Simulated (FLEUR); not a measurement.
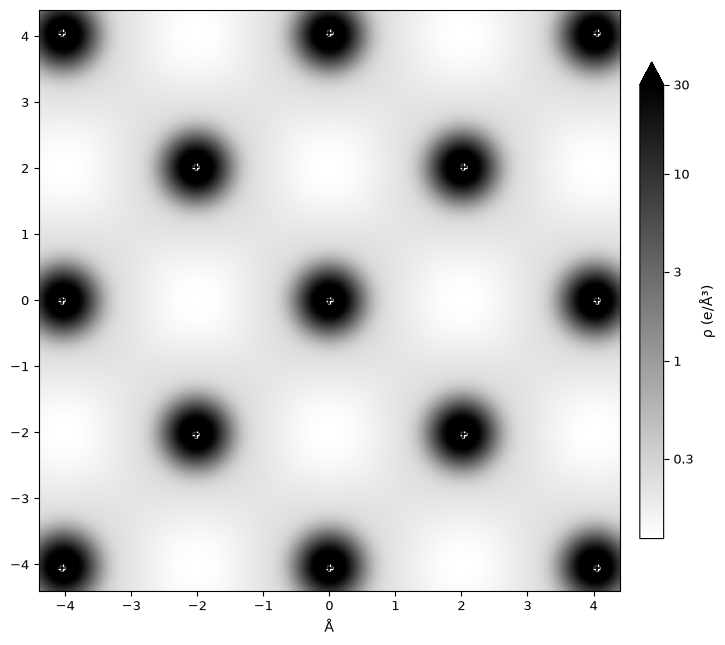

The electron density on a plane through atoms (crosses mark nuclei in the plane).

Method: Kohn-Sham DFT of a periodic cell, PBE, all-electron in FLEUR.

Candidates:
A. Ge, a = 5.66 Å, b = 5.66 Å, c = 5.66 Å, α = 90.00°, β = 90.00°, γ = 90.00°. Space group Fd-3m.
B. Al, a = 4.05 Å, b = 4.05 Å, c = 4.05 Å, α = 90.00°, β = 90.00°, γ = 90.00°. Space group Fm-3m.
C. CsI, a = 7.81 Å, b = 7.81 Å, c = 7.81 Å, α = 90.00°, β = 90.00°, γ = 90.00°. Space group Fm-3m; a cell that goes back to a database of computed crystals (as listed there, or changed since), not necessarily the ambient phase.

Question: Which candidate gave the map?

Answer: Candidate B: Al on the (100) plane of the conventional cell, which holds Al. Al–Al (2.86 Å): ρ is about 0.2 e/Å³ halfway.

Cost: 3 timed runs behind this (PBE single point) took 13 s to 2.2 min of wall time each, on one thread of Arm Neoverse V1. Launch command: `inpgen -f crystal.txt -profile fastHighL; fleur_MPI`. The hosts were shared with other jobs, which can slow a run.
